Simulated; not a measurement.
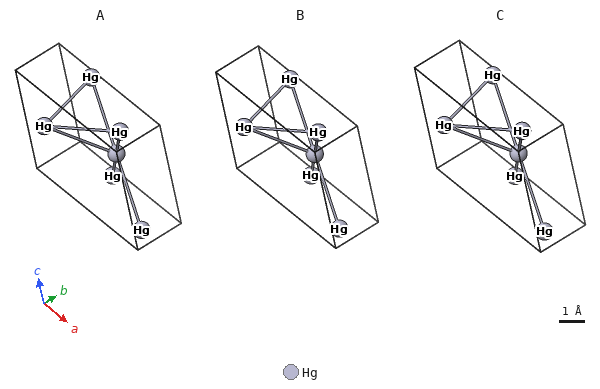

3 geometries from one relaxation of crystalline Hg (set up in I4/mmm), in shuffled order. Style: ball-and-stick. Shown: the cell of the calculation, slightly off an axis.

Case: relaxed again under DFT PBE, scalar-relativistic, plane waves, PAW.

The calculation used DFT PBE, scalar-relativistic, plane waves, PAW. Set-up: plane-wave cutoff 420 eV; k-point mesh 12 × 12 × 12; occupations gaussian; smearing width 0.1 eV; no spin polarisation; cell and atoms relaxed; force threshold 0.005 eV/Å; at most 50 steps.

Q: Put them in the order of the run, from the start to the converged end.

A: B, A, C. They are steps 0, 1, 4, at +23.6 meV per atom, +6.4 meV per atom relative to the last. No atom moves by more than 0.005 Å relative to the cell. Cell: a = b = c 5.237 → 5.489 Å (+4.8 %), α 119.7° → 119.9°, β 119.7° → 119.9°, γ 90.5° → 90.3°. Volume +14.8 %. Among the contacts that change: Hg–Hg 3.687 → 3.872 Å, Hg–Hg 3.212 → 3.364 Å. The space group, which depends on the tolerance, stays I4/mmm (No. 139). Over 3 accepted moves (4 points after the start) the energy falls by 23.6 meV per atom. All forces vanish by symmetry, so only the cell relaxes. The pressure goes from 2.53 to −0.04 GPa. At 1 point the geometry stayed and the basis and grid were re-selected for the new cell (energy shift of 0.7 meV per atom at most each time). The run took 2.1 min on 1 thread of Intel(R) Xeon(R) Platinum 8559C (Emerald Rapids), with other jobs on the host, peak memory 0.91 GiB.
